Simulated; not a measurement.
# SiO₂: a line through an energy map, part 2 of 2

How does the energy of SiO₂ (P3_121, No. 152; 9 atoms in the cell) vary with amplitude of mode 4 (113 cm⁻¹), at amplitude of mode 17 (661 cm⁻¹) = 0.000 Å?

DFT PBE, scalar-relativistic, plane waves, PAW. The steps go on from the part before.

**5. Grid point (0.098 Å, 0.000 Å)**

File input.yaml:

```yaml
crystal:
  lattice:
    - [5.0216032327, 0.0, 0.0]
    - [-2.5108016163, 4.3488359672, 0.0]
    - [0.0, 0.0, 5.5097042161]
  atoms:
    - { symbol: Si, position: [0.4789236887, 0.0045682323, 0.3320983369] }
    - { symbol: Si, position: [0.0022515171, 0.4745196507, 0.6672753519] }
    - { symbol: Si, position: [0.5190477309, 0.5213644461, 0.0006263112] }
    - { symbol: O, position: [0.4146258088, 0.2656736424, 0.216129636] }
    - { symbol: O, position: [0.7597598371, 0.1613627067, 0.5266650436] }
    - { symbol: O, position: [0.8338343285, 0.5726463299, 0.873361032] }
    - { symbol: O, position: [0.2499719735, 0.4015790695, 0.796140614] }
    - { symbol: O, position: [0.1687458849, 0.7540717867, 0.4718972363] }
    - { symbol: O, position: [0.5726708192, 0.8438724363, 0.1158064382] }
basis:
  ecutwfc: 520.0
kpoints:
  mp_grid: { grid: [6, 6, 4] }
hamiltonian:
  xc: pbe
  pseudopotentials: { kind: paw, paw: { folder: soft_1 } }
scf:
  occupations: { method: gaussian, width: 0.05 }
output:
  forces: true
  stress: true
  eigenvalues: true
```

On the command line:

```bash
$ dft run input.yaml --threads 2 --pin off --max-ram 4096MiB --backend cpu --events-out ev --progress --plain --runs-dir out
```

The log of the run (excerpt; [...] marks lines left out):

```text
Warning: RAYON_NUM_THREADS=2 ignored (pool sized by the plan → 2); use --threads N
[...]
Pseudopotentials: kind: paw
Pseudopotential: Si, paw, valence charge 4, recommended cutoff 420 eV (normal), <dir>
Pseudopotential: O, paw, valence charge 6, recommended cutoff 420 eV (normal), <dir>
Functional definition: PBE
[...]
Crystal: 9 atoms, lattice volume = 120.322 Å³
Basis set: ecut = 520 eV, 3225 PW (Γ), exchange–correlation on 80×80×90 points (8 copies of the dense FFT grid, shifted against one another)
Bands: 33, of which v1, the nominal top of the filled ones, is band 24 counted from 1 (23 counted from 0)
Symmetry: 1 space group operations
Space group: P1 (ITA 1), of the structure as read, at distance tolerance 4.9e-5 Å
k-points: 76 of 144 (time reversal used)
[...]
SCF iter   1: F=—  HF=-5327.164426 eV  |F-HF|=—  |Δ(HF+E_count)|=         —  Δρ=1.28e-1  dr2=1.79e1  ethr=3.10e-3  ⟨swp⟩=6.7  Hψ=13084  notcnv=0  defer=52
[...]
SCF iter   9: F=-5322.270735 eV  HF=-5322.270735 eV  |F-HF|=8.38e-9  |Δ(HF+E_count)|=   1.58e-7  Δρ=8.83e-6  dr2=7.00e-8  ethr=2.08e-10  ⟨swp⟩=14.1  Hψ=14497  notcnv=0
[...]
SCF converged after 9 iterations
Free energy (F): -5322.270735 eV
[...]
E sigma→0 (E₀):  -5322.270735 eV
Fermi energy:    4.815140 eV
[...]
--- Forces (eV/Å), atoms counted from 1 ---
  atom   1  Si     0.01799912    -0.02409443     0.00919055
  atom   2  Si    -0.03007557    -0.00423212    -0.03325367
  atom   3  Si     0.01075033     0.02883275     0.02251802
  atom   4  O      0.04932778    -0.02705286    -0.07019082
  atom   5  O     -0.08428933     0.01640080     0.01586084
  atom   6  O     -0.00093568     0.03866221    -0.02038290
  atom   7  O     -0.00859025     0.04981956     0.00920835
  atom   8  O      0.00885577    -0.04312612    -0.02964799
[...]
--- Stress (GPa, compression-positive) ---
       -0.303337       0.792482       1.155431
        0.792482      -0.525209      -0.029924
        1.155432      -0.029949      -0.479590
  P = ⅓ Tr σ = -0.4360 GPa (-4.360 kbar)
--- Band table (eV; the first three rows and the last of 76) ---
[...]
```

It took 34 s on 2 threads of Arm Neoverse N1, shared host; peak memory 0.56 GiB.

Energy on the map's scale: 0.016 eV.

**6. Grid point (0.197 Å, 0.000 Å)**

File input.yaml:

```yaml
crystal:
  lattice:
    - [5.0216032327, 0.0, 0.0]
    - [-2.5108016163, 4.3488359672, 0.0]
    - [0.0, 0.0, 5.5097042161]
  atoms:
    - { symbol: Si, position: [0.4812406066, 0.0091411118, 0.3308620842] }
    - { symbol: Si, position: [0.0045053247, 0.4724280504, 0.6678846563] }
    - { symbol: Si, position: [0.514700169, 0.5193359562, 0.0012532595] }
    - { symbol: O, position: [0.4147242681, 0.275656829, 0.2268849651] }
    - { symbol: O, position: [0.7752360033, 0.1639011449, 0.5145992547] }
    - { symbol: O, position: [0.8264880394, 0.5598070612, 0.8746714919] }
    - { symbol: O, position: [0.2442375179, 0.3886175171, 0.7976680174] }
    - { symbol: O, position: [0.1786750121, 0.763854116, 0.4825238425] }
    - { symbol: O, position: [0.5598560648, 0.8465744667, 0.1036524286] }
basis:
  ecutwfc: 520.0
kpoints:
  mp_grid: { grid: [6, 6, 4] }
hamiltonian:
  xc: pbe
  pseudopotentials: { kind: paw, paw: { folder: soft_1 } }
scf:
  occupations: { method: gaussian, width: 0.05 }
output:
  forces: true
  stress: true
  eigenvalues: true
```

On the command line:

```bash
$ dft run input.yaml --threads 2 --pin off --max-ram 4096MiB --backend cpu --events-out ev --progress --plain --runs-dir out
```

The log of the run (excerpt; [...] marks lines left out):

```text
Warning: RAYON_NUM_THREADS=2 ignored (pool sized by the plan → 2); use --threads N
[...]
[... 4 set-up lines as earlier in the session ...]
[...]
Crystal: 9 atoms, lattice volume = 120.322 Å³
Basis set: ecut = 520 eV, 3225 PW (Γ), exchange–correlation on 80×80×90 points (8 copies of the dense FFT grid, shifted against one another)
Bands: 33, of which v1, the nominal top of the filled ones, is band 24 counted from 1 (23 counted from 0)
[... 2 set-up lines as earlier in the session ...]
k-points: 76 of 144 (time reversal used)
[...]
SCF iter   1: F=—  HF=-5327.017396 eV  |F-HF|=—  |Δ(HF+E_count)|=         —  Δρ=1.27e-1  dr2=1.76e1  ethr=3.10e-3  ⟨swp⟩=6.6  Hψ=12873  notcnv=0  defer=50
[...]
SCF iter   9: F=-5322.215972 eV  HF=-5322.215971 eV  |F-HF|=2.80e-8  |Δ(HF+E_count)|=   7.11e-8  Δρ=9.35e-6  dr2=8.06e-8  ethr=2.08e-10  ⟨swp⟩=12.7  Hψ=15670  notcnv=0
[...]
SCF converged after 9 iterations
Free energy (F): -5322.215972 eV
[...]
E sigma→0 (E₀):  -5322.215972 eV
Fermi energy:    4.805007 eV
[...]
--- Forces (eV/Å), atoms counted from 1 ---
  atom   1  Si     0.07987950    -0.04080813     0.02481074
  atom   2  Si    -0.07600838    -0.02831943    -0.12603947
  atom   3  Si    -0.00833279     0.07986798     0.08963225
  atom   4  O      0.16429721    -0.04376107    -0.20506437
  atom   5  O     -0.25832034     0.07582690    -0.01652309
  atom   6  O     -0.00250119     0.07356307    -0.06870966
  atom   7  O     -0.02560214     0.12568607     0.05049693
  atom   8  O      0.06720501    -0.12235602    -0.04541425
[...]
--- Stress (GPa, compression-positive) ---
       -1.198709       1.575497       2.270621
        1.575496      -2.027219      -0.134024
        2.270625      -0.134035      -1.894579
  P = ⅓ Tr σ = -1.7068 GPa (-17.068 kbar)
--- Band table (eV; the first three rows and the last of 76) ---
[...]
```

Wall time 35 s (2 threads of Arm Neoverse N1, shared host); peak memory 0.56 GiB.

On the map this point reads 0.071 eV.

**7. Grid point (0.295 Å, 0.000 Å)**

File input.yaml:

```yaml
crystal:
  lattice:
    - [5.0216032327, 0.0, 0.0]
    - [-2.5108016163, 4.3488359672, 0.0]
    - [0.0, 0.0, 5.5097042161]
  atoms:
    - { symbol: Si, position: [0.4835551699, 0.0137093441, 0.3296270878] }
    - { symbol: Si, position: [0.0067568418, 0.4703385758, 0.6684933416] }
    - { symbol: Si, position: [0.5103570253, 0.5173095277, 0.0018795706] }
    - { symbol: O, position: [0.4148226274, 0.2856298701, 0.2376293639] }
    - { symbol: O, position: [0.7906964417, 0.1664370034, 0.5025457277] }
    - { symbol: O, position: [0.8191492161, 0.5469808406, 0.87598062] }
    - { symbol: O, position: [0.2385088901, 0.3756691371, 0.7991938686] }
    - { symbol: O, position: [0.1885940488, 0.773626504, 0.4931396493] }
    - { symbol: O, position: [0.5470543335, 0.8492737512, 0.0915107706] }
basis:
  ecutwfc: 520.0
kpoints:
  mp_grid: { grid: [6, 6, 4] }
hamiltonian:
  xc: pbe
  pseudopotentials: { kind: paw, paw: { folder: soft_1 } }
scf:
  occupations: { method: gaussian, width: 0.05 }
output:
  forces: true
  stress: true
  eigenvalues: true
```

On the command line:

```bash
$ dft run input.yaml --threads 2 --pin off --max-ram 4096MiB --backend cpu --events-out ev --progress --plain --runs-dir out
```

The log of the run (excerpt; [...] marks lines left out):

```text
Warning: RAYON_NUM_THREADS=2 ignored (pool sized by the plan → 2); use --threads N
[...]
[... 4 set-up lines as earlier in the session ...]
[...]
Crystal: 9 atoms, lattice volume = 120.322 Å³
Basis set: ecut = 520 eV, 3225 PW (Γ), exchange–correlation on 80×80×90 points (8 copies of the dense FFT grid, shifted against one another)
Bands: 33, of which v1, the nominal top of the filled ones, is band 24 counted from 1 (23 counted from 0)
[... 2 set-up lines as earlier in the session ...]
k-points: 76 of 144 (time reversal used)
[...]
SCF iter   1: F=—  HF=-5326.757263 eV  |F-HF|=—  |Δ(HF+E_count)|=         —  Δρ=1.25e-1  dr2=1.73e1  ethr=3.10e-3  ⟨swp⟩=6.5  Hψ=12832  notcnv=0  defer=60
[...]
SCF iter   9: F=-5322.101361 eV  HF=-5322.101361 eV  |F-HF|=8.42e-8  |Δ(HF+E_count)|=   2.52e-7  Δρ=7.97e-6  dr2=6.49e-8  ethr=2.08e-10  ⟨swp⟩=13.4  Hψ=15941  notcnv=0
[...]
SCF converged after 9 iterations
Free energy (F): -5322.101361 eV
[...]
E sigma→0 (E₀):  -5322.101361 eV
Fermi energy:    4.768482 eV
[...]
--- Forces (eV/Å), atoms counted from 1 ---
  atom   1  Si     0.17245858    -0.04500566     0.05387203
  atom   2  Si    -0.12504081    -0.06554477    -0.27290183
  atom   3  Si    -0.05439732     0.14876999     0.18410470
  atom   4  O      0.34539419    -0.06564645    -0.42106215
  atom   5  O     -0.54538853     0.17049620    -0.05859476
  atom   6  O     -0.00384770     0.11680106    -0.14003625
  atom   7  O     -0.05713020     0.23532239     0.12138279
  atom   8  O      0.16206172    -0.24402294    -0.07367502
[...]
--- Stress (GPa, compression-positive) ---
       -2.642433       2.335067       3.312282
        2.335063      -4.367727      -0.298466
        3.312289      -0.298465      -4.150100
  P = ⅓ Tr σ = -3.7201 GPa (-37.201 kbar)
--- Band table (eV; the first three rows and the last of 76) ---
[...]
```

Wall time 35 s (2 threads of Arm Neoverse N1, shared host); peak memory 0.56 GiB.

Energy on the map's scale: 0.185 eV.

**8. What came out**

The summary covers parts 1 to 2.

| amplitude of mode 4 (113 cm⁻¹), largest displacement (Å) | step | energy (eV) | slope (eV per Å) | pressure (GPa) | band gap on the k-mesh (eV) | largest force on an atom (eV/Å) |
| --- | --- | --- | --- | --- | --- | --- |
| −0.295 | – | 0.185 | −1.57 | −3.72 | 5.34 | 0.66 |
| −0.197 | 3 | 0.071 | −0.82 | −1.71 | 5.50 | 0.32 |
| −0.098 | 4 | 0.016 | −0.33 | −0.44 | 5.62 | 0.11 |
| 0.000 | – | 0.000 | 0.00 | 0.00 | 5.68 | 0.00 |
| 0.098 | 5 | 0.016 | 0.33 | −0.44 | 5.62 | 0.11 |
| 0.197 | 6 | 0.071 | 0.82 | −1.71 | 5.50 | 0.33 |
| 0.295 | 7 | 0.185 | 1.57 | −3.72 | 5.34 | 0.67 |

Energies count from the relaxed high-symmetry cell. Rows without a step come from runs not printed here or follow by symmetry. Slopes come from the forces (and the stress, where the cell changes), not from differences of energies.

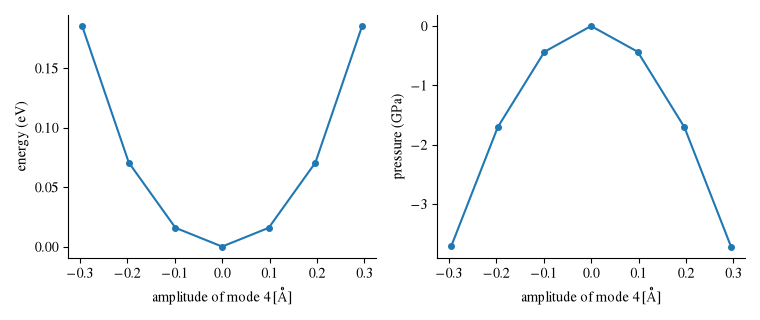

Energy and pressure along the line.

In words: Of the points computed the energy is lowest at 0.000 Å, 0.000 eV from the zero. A fit to energies and slopes at the lowest point and its two neighbours puts the minimum at 0.0000 Å, with a curvature of about 3.1 eV per Å². The highest point computed, at −0.295 Å, lies 0.185 eV above the lowest. This is one cut through a surface in two coordinates; it holds the lowest point sampled, which need not be a minimum. A rigid map gives upper bounds: relaxing the other coordinates can only lower a point.

The gaps are Kohn-Sham values of a semilocal functional, not quasiparticle or optical gaps. Such gaps usually fall short of the measured ones.
